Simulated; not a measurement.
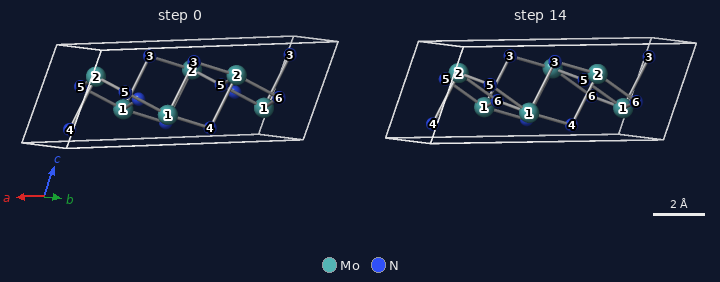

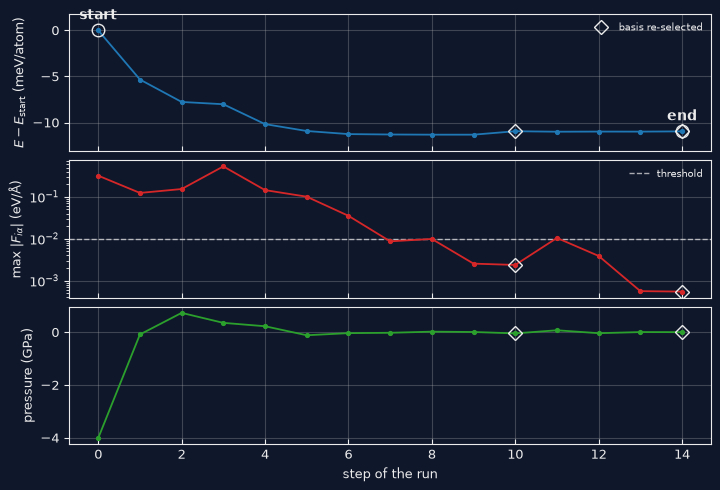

First and last geometry of a relaxation of crystalline MoN$_{2}$ (set up in C2/m), with the history of the run. A ball-and-stick model of the conventional cell (2 times the calculation's cell), seen from a free direction. Lengths and directions refer to the drawn axes.

The run lets cell and atoms move.

Theory: Kohn-Sham DFT of a periodic cell, PBE, built-in PAW.

The input:
```yaml
crystal:
  lattice:
    - [5.364707, -1.869004, 0.0]
    - [5.364707, 1.869004, 0.0]
    - [-1.585762, 0.0, 3.873205]
  atoms:
    - { symbol: Mo, position: [0.616846, 0.616846, 0.307843] }
    - { symbol: Mo, position: [0.383154, 0.383154, 0.692157] }
    - { symbol: "N", position: [0.584995, 0.584995, 0.844912] }
    - { symbol: "N", position: [0.415005, 0.415005, 0.155088] }
    - { symbol: "N", position: [0.833405, 0.833405, 0.55653] }
    - { symbol: "N", position: [0.166595, 0.166595, 0.44347] }
hamiltonian:
  xc: pbe
  pseudopotentials: { kind: paw }
kpoints:
  mp_grid: { grid: [8, 8, 7] }
scf:
  occupations: { method: fermi_dirac, width: 0.05 }
output:
  forces: true
  stress: true
  eigenvalues: true
relax:
  f_tol: 0.01
  max_steps: 40
  cell: { stress_tol: 0.05 }
```

Command:
```bash
dft run input.yaml --threads 2 --pin off --max-ram 5632MiB --backend cpu --events-out ev --progress --plain --runs-dir out
```

### Did the run converge, and what did it change?

It converged. The energy falls by 11.0 meV per atom in 12 accepted moves (14 points after the start). Largest force component: 0.32 eV/Å at the start, 0.00055 eV/Å at the end. Pressure: −4.01 GPa at the start and 0.00 GPa at the end. The SCF was repeated twice at an unchanged geometry on a basis and grid sized afresh for the cell, which shifted the energy by 0.4 meV per atom at most. The largest moves relative to the cell, 0.21 Å, are those of N5 and N6. N5 goes roughly along +c. By element the largest moves are N 0.21 Å, Mo 0.03 Å. Cell: a 10.729 → 10.562 Å (−1.6 %), b 3.738 → 3.763 Å (+0.7 %), c 4.185 → 4.097 Å (−2.1 %), β 112.3° → 110.3°. Volume −1.7 %. Near-neighbour distances that change, for instance: Mo1–N3 2.398 → 2.327 Å, Mo1–N5 2.156 → 2.114 Å, Mo1–Mo2 2.834 → 2.859 Å, Mo1–N4 2.012 → 2.003 Å. Bond angles that change, for instance: Mo1–N6–Mo1 143.6° → 146.7°, Mo2–N4–Mo2 162.5° → 159.4°. The space group stays C2/m (No. 12).

| step | E − E(0), meV/atom | largest force component, eV/Å | pressure, GPa | volume, Å³/atom | note |
| --- | --- | --- | --- | --- | --- |
| 0 | 0.00 | 0.3202 | -4.01 | 12.945 |  |
| 1 | -5.33 | 0.1241 | -0.09 | 12.755 |  |
| 2 | -7.76 | 0.1536 | 0.73 | 12.738 |  |
| 3 | -8.01 | 0.5328 | 0.35 | 12.780 |  |
| 4 | -10.16 | 0.1448 | 0.23 | 12.794 |  |
| 5 | -10.91 | 0.1009 | -0.12 | 12.737 |  |
| 6 | -11.25 | 0.0353 | -0.04 | 12.735 |  |
| 7 | -11.29 | 0.0087 | -0.02 | 12.741 |  |
| 8 | -11.31 | 0.0099 | 0.02 | 12.735 |  |
| 9 | -11.31 | 0.0026 | 0.01 | 12.735 |  |
| 10 | -10.94 | 0.0024 | -0.04 | 12.735 | same geometry, new basis |
| 11 | -10.99 | 0.0105 | 0.07 | 12.720 |  |
| 12 | -10.97 | 0.0039 | -0.04 | 12.726 |  |
| 13 | -10.98 | 0.0006 | 0.01 | 12.724 |  |
| 14 | -10.95 | 0.0006 | 0.00 | 12.724 | same geometry, new basis |

Limits of the set-up: without a dispersion correction the spacing of layers or molecules that only dispersion holds together is unreliable.

Timing: the PBE cell relaxation behind this (6 atoms in its input) needed 2.3 min of wall time on 2 threads of Intel Xeon Platinum 8375C (Ice Lake), with a peak memory of 0.58 GiB. The host was shared, so the time is rough. The program was a development build.
